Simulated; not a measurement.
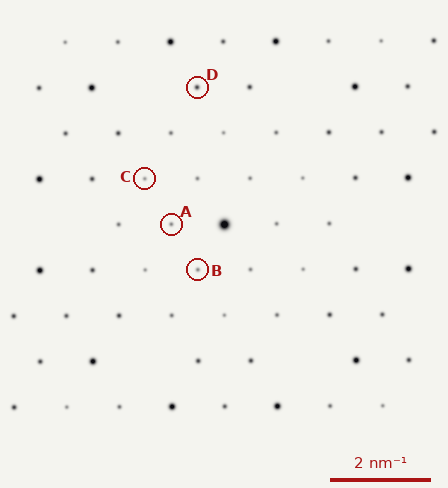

Simulated selected-area electron diffraction pattern (100 kV, kinematic approximation, thin crystal, B = 1 Å² for all atoms). The zone axis points towards the electron source and the pattern is seen from the source side.

Cs, space group P4_132 (No. 213), a = 13.37 Å. Structure: coordinates from a relaxation with DFT PBE, scalar-relativistic, plane waves, PAW.

Spot A is indexed -1 0 1 and spot B 0 -1 1.

**Index the other marked spots.**

C = 2A − B = -2 1 1 (d = 5.457 Å). D = 2A − 3B = -2 3 -1 (d = 3.573 Å).

**Which zone axis is this?**

The cross product of A and B is parallel to [111]; every spot obeys hu + kv + lw = 0.

Run time: the PBE cell relaxation behind this (20 atoms in its input) took 68 min of wall time on one thread of Arm Neoverse V2, with a peak memory of 2.5 GiB. The host was shared with other jobs. The program was a development build.
